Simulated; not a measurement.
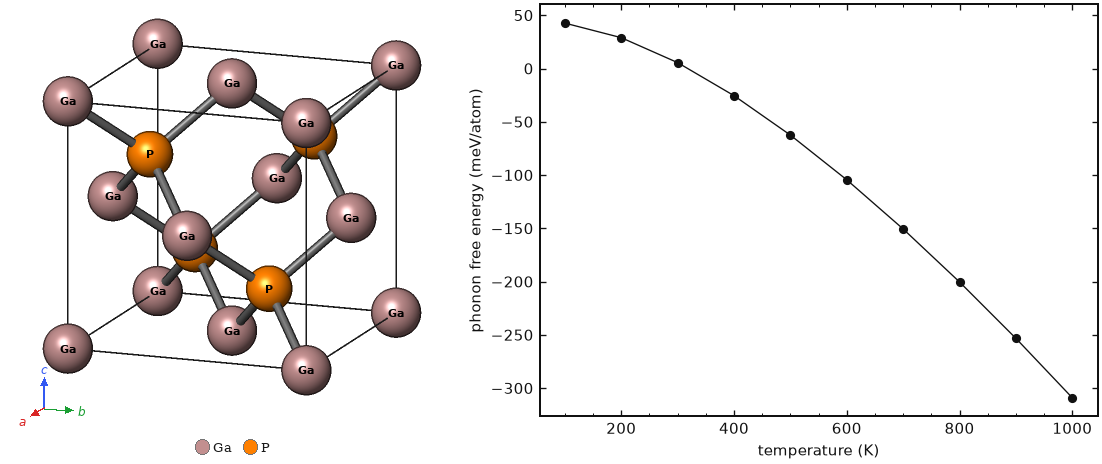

The plot gives the computed phonon free energy against temperature for GaP, space group F-43m (No. 216). The conventional cell is drawn beside the plot.

The given structure:
```
Ga P
1.0
     0.00000    2.71924    2.71924
     2.71924    0.00000    2.71924
     2.71924    2.71924    0.00000
Ga P
1 1
Direct
  0.00000 0.00000 0.00000
  0.75000 0.75000 0.75000
```

Method: plane-wave density functional theory, PAW datasets, Gaussian smearing 0.05 eV: harmonic lattice thermodynamics at fixed volume from displacements in the supercell given; kB is Boltzmann's constant. Level: PBEsol, no spin polarisation.

PAW set soft_2; wave cutoff 420 eV; symmetry use detected; k mesh of unit cell 9×9×9; supercell (3, 3, 3).

From this curve and the settings, what does the calculation give for the phonon entropy and phonon heat capacity at the same points?

The phonon entropy rises from 0.938 kB/atom at temperature 100 K to 6.624 kB/atom at 1000 K. The phonon heat capacity rises from 1.341 kB/atom at temperature 100 K to 2.962 kB/atom at 1000 K.

```json
{"temperature (K)": "100", "phonon entropy (kB/atom)": "0.938", "phonon heat capacity (kB/atom)": "1.341"}
{"temperature (K)": "200", "phonon entropy (kB/atom)": "2.197", "phonon heat capacity (kB/atom)": "2.265"}
{"temperature (K)": "300", "phonon entropy (kB/atom)": "3.194", "phonon heat capacity (kB/atom)": "2.623"}
{"temperature (K)": "400", "phonon entropy (kB/atom)": "3.972", "phonon heat capacity (kB/atom)": "2.776"}
{"temperature (K)": "500", "phonon entropy (kB/atom)": "4.601", "phonon heat capacity (kB/atom)": "2.853"}
{"temperature (K)": "600", "phonon entropy (kB/atom)": "5.125", "phonon heat capacity (kB/atom)": "2.896"}
{"temperature (K)": "700", "phonon entropy (kB/atom)": "5.574", "phonon heat capacity (kB/atom)": "2.923"}
{"temperature (K)": "800", "phonon entropy (kB/atom)": "5.965", "phonon heat capacity (kB/atom)": "2.941"}
{"temperature (K)": "900", "phonon entropy (kB/atom)": "6.312", "phonon heat capacity (kB/atom)": "2.953"}
{"temperature (K)": "1000", "phonon entropy (kB/atom)": "6.624", "phonon heat capacity (kB/atom)": "2.962"}
```

The PBEsol phonon run behind this took 3.7 min of wall time on 4 threads of Intel Xeon at 2.7 GHz, with a peak memory of 6 GiB. The command was `dft run input.yaml --threads 4 --pin off --max-ram 7168MiB --backend cpu --events-out ev --progress --plain --runs-dir out`. The host was shared with other jobs. The program was a development build.
